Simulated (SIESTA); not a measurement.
## Energy of MgTe along an even scaling of the cell

System: MgTe (F-43m, 2 atoms in the cell).
Method: Kohn-Sham DFT of a periodic cell, PBE, PseudoDojo 0.4 standard, converted to PSML, no spin polarisation (SIESTA 5.4.2).

The 7 runs differ only in the geometry, by an even scaling of the cell at fixed fractional positions. The structure derives from a Materials Project entry.

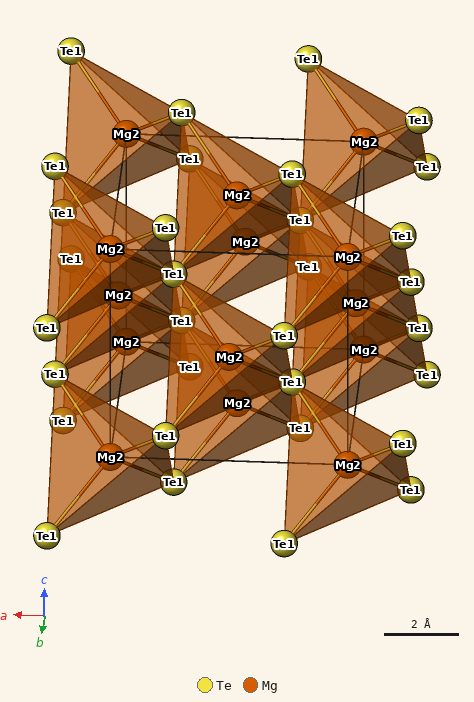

Figure 1. The structure of run 4 (polyhedral view of the cell 4 times as large as that of the calculation, set on its symmetry axes, seen at an oblique angle; polyhedra are completed across the faces of the cell; atoms are numbered from 1 in the order of the input).

### The input of run 4
```
SystemName                      MgTe
SystemLabel                     MgTe
NumberOfSpecies                 2
NumberOfAtoms                   2
%block ChemicalSpeciesLabel
  1  52 Te
  2  12 Mg
%endblock ChemicalSpeciesLabel

UseStructFile                   true

%block kgrid.MonkhorstPack
    7   0   0  0.0
    0   7   0  0.0
    0   0   7  0.0
%endblock kgrid.MonkhorstPack
XC.Functional                   GGA
XC.Authors                      PBE
PAO.BasisSize                   DZP
PAO.EnergyShift                 0.002 Ry
Mesh.Cutoff                     800 Ry
OccupationFunction              FD
ElectronicTemperature           0.05 eV
MaxSCFIterations                120
SCF.MustConverge                false
SCF.Mixer.Method                Pulay
SCF.Mixer.Weight                0.25
SCF.Mixer.History               8
SCF.DM.Tolerance                5.0e-05
SCF.H.Tolerance                 1.0e-03 eV
WriteForces                     true
Charge.Mulliken                 end
Charge.Hirshfeld                end
Charge.Voronoi                  end
SaveRho                         true
SaveElectrostaticPotential      true
```

### File MgTe.STRUCT_IN of run 4
```
   0.0000000000     3.2319988239     3.2319988239
   3.2319988239     0.0000000000     3.2319988239
   3.2319988239     3.2319988239     0.0000000000
2
1  52    0.2500000000     0.2500000000     0.2500000000
2  12    0.0000000000     0.0000000000     0.0000000000
```

Command:
```bash
siesta MgTe.fdf > MgTe.out 2>&1
```

Lattice vectors (Å) and fractional positions of run 4:
```
   0.000000    3.231999    3.231999
   3.231999    0.000000    3.231999
   3.231999    3.231999    0.000000
Te  0.250000  0.250000  0.250000
Mg  0.000000  0.000000  0.000000
```

Run 2 has the same physical settings and fractional positions; its lattice vectors (Å) are:
```
   0.000000    3.188318    3.188318
   3.188318    0.000000    3.188318
   3.188318    3.188318    0.000000
```

### Results, with one run withheld

| run | volume per atom (Å³) | free energy per atom, from the lowest run given (meV) | pressure (GPa) | gap on the mesh (eV) |
| --- | --- | --- | --- | --- |
| 1 | 31.735 | 53.10 | 4.83 | 2.65 |
| 2 | 32.410 | ? | ? | ? |
| 3 | 33.086 | 21.18 | 2.85 | 2.45 |
| 4 | 33.761 | 10.94 | 2.02 | 2.35 |
| 5 | 34.436 | 4.07 | 1.25 | 2.26 |
| 6 | 35.111 | 1.15 | 0.58 | 2.17 |
| 7 | 35.787 | 0.00 | −0.01 | 2.08 |

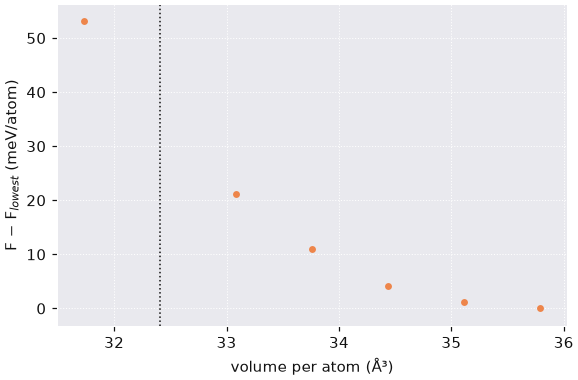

Figure 2. Free energy per atom of the runs given; the dotted line marks run 2.

Fit the runs given and predict run 2.

A cubic polynomial in V^(−2/3) (the Birch–Murnaghan form), fitted to the 6 runs given, misses them by at most 0.33 meV per atom. With x = V^(−2/3) − 0.09539 Å⁻², it reads F = 8.8709 + 5844.2 x + 9.7075e+05 x² + 1.3272e+06 x³ (meV per atom). At run 2 it gives 34.99 meV per atom, and the run itself gives 35.06. The slope of the fit gives a pressure −dF/dV of 3.78 GPa there, and the run prints 3.77 GPa. The fit has its minimum at 35.626 Å³ per atom, where V d²F/dV² gives 32.7 GPa: the bulk modulus at this level, since symmetry fixes the shape and the positions. The gap on the mesh goes, without turning, from 2.65 eV in run 1 to 2.08 eV in run 7; run 2 has 2.55 eV. These are gaps of this functional on this mesh, which can miss the band edges; they aren't the measured gap.

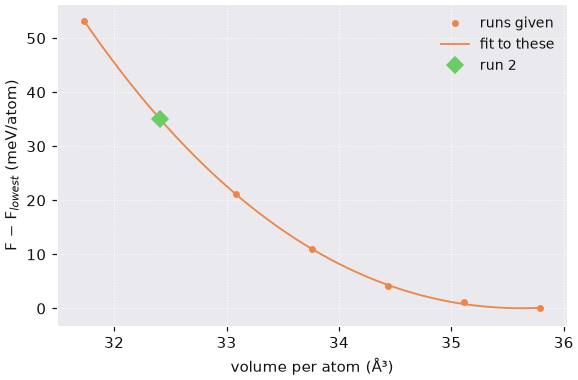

Figure 3. The fit and the withheld run.

### Some lines of the output (run 2)
```
[...]
outcell: Cell volume (Ang**3)        :     64.8209
stepf: Fermi-Dirac step function
siesta: Etot    =     -4470.022988
siesta: FreeEng =     -4470.022988
        iscf     Eharris(eV)        E_KS(eV)     FreeEng(eV)     dDmax    Ef(eV) dHmax(eV)
siesta: E_KS(eV) =            -4470.2480
siesta: E_KS - E_eggbox =     -4470.2480
siesta: Etot    =     -4470.248039
siesta: FreeEng =     -4470.248039
siesta:         Fermi =      -4.253277
siesta: Cell volume =         64.820863 Ang**3
    Orbital volume contribution        =           2.179055 eV
```

Notes: Points of doubt noted for this run: mulliken charges of long orbitals. With a small basis of atomic orbitals these values can differ much from converged plane-wave results.

Run times: 7 timed runs behind this (PBE single point; inputs of 2 atoms) took 18 to 24 s of wall time each (median 20 s), on one thread of Arm Neoverse V1. Launch command of the longest: `siesta < MgTe.fdf > MgTe.out 2>&1`. The hosts were shared with other jobs.
